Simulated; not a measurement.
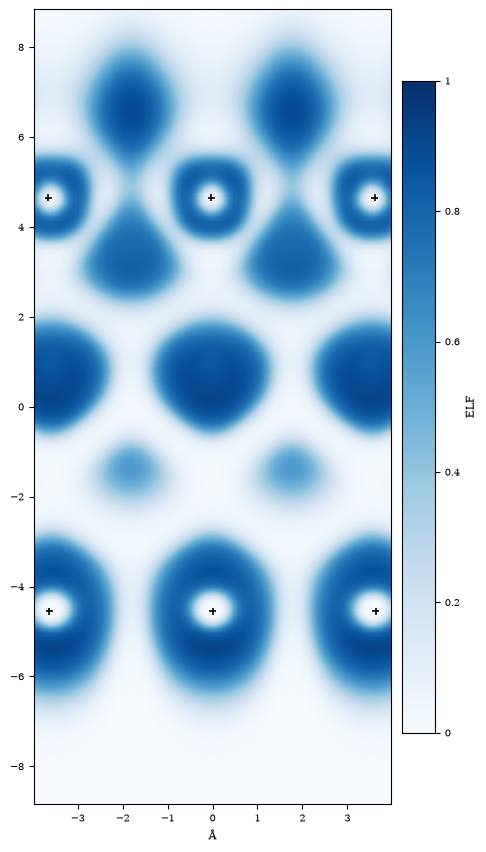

The electron localisation function on a plane through atoms (crosses mark nuclei in the plane).

Computed with DFT PBEsol, scalar-relativistic, plane waves, PAW.

Candidates:
A. ZrS$_{2}$ (slab), a = 3.63 Å, b = 6.91 Å, c = 24.92 Å, α = 90.00°, β = 90.00°, γ = 105.21°. 
B. MgTe, a = 4.56 Å, b = 4.56 Å, c = 7.41 Å, α = 90.00°, β = 90.00°, γ = 120.00°. Space group P6₃mc.
C. ReB$_{2}$, a = 2.89 Å, b = 2.89 Å, c = 7.46 Å, α = 90.00°, β = 90.00°, γ = 120.00°. Space group P6₃/mmc; computed without spin polarisation.

> Which system is this?

Candidate A: ZrS$_{2}$ on the (010) plane of the calculation cell, a cut from vacuum to vacuum, which holds S and Zr.

Time and hardware: 3 timed runs behind this (inputs of 4 to 12 atoms) took 5 s to 13 min of wall time each, on one thread (processor not recorded). The program was a development build.
